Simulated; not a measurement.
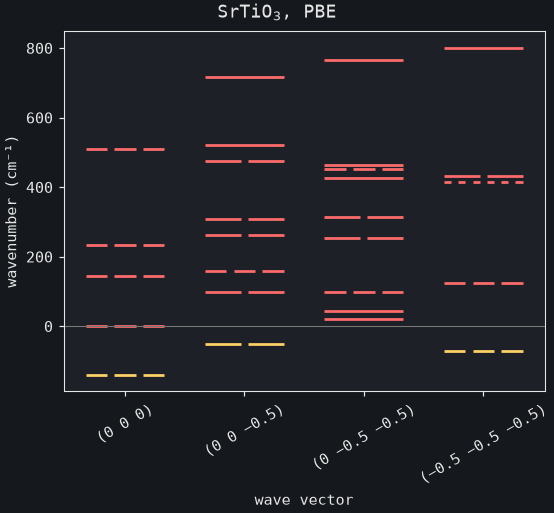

Computed with an electronic-structure code: harmonic phonon frequencies at the irreducible points of a q mesh with atoms at rest in the given cell, q in fractions of the reciprocal cell vectors, no long-range term at q = 0, imaginary frequencies are negative, the first points where there are many; plane waves with PAW datasets. Level: PBE, no spin polarisation.

wave cutoff 420 eV; k mesh 8×8×8; occupations fixed; pressure 0 GPa; phonon method linear response; q mesh 2×2×2.

The given structure:
```xyz
5
Lattice="3.9365 0.0000 0.0000 0.0000 3.9365 0.0000 0.0000 0.0000 3.9365" Properties=species:S:1:pos:R:3 pbc="T T T"
Sr    0.0000    0.0000    0.0000
Ti    1.9682    1.9682    1.9682
O     0.0000    1.9682    1.9682
O     1.9682    0.0000    1.9682
O     1.9682    1.9682    0.0000
```

Figure. Phonon frequencies at several wave vectors (in fractions of the reciprocal vectors of the given cell) for SrTiO₃, space group Pm-3m (No. 221). Imaginary frequencies are drawn as negative.

Imaginary modes appear at (0 0 0), (0 0 −0.5) and (−0.5 −0.5 −0.5), the softest at 139.7i cm⁻¹, so the structure is dynamically unstable. The highest mode among the wave vectors computed lies at 801.2 cm⁻¹, at (−0.5 −0.5 −0.5) (at the zone centre itself the field of polar modes is left out).

Caveats: vibrations at or below zero.

Time and hardware: the PBE phonon run behind this took 9.7 min of wall time on one thread of Intel Xeon at 2.7 GHz, with a peak memory of 1.3 GiB. The command was `dft run input.yaml --threads 1 --pin off --max-ram 2560MiB --backend cpu --events-out ev --progress --plain --runs-dir out`. The host was shared, so the time is rough. The program was a development build.
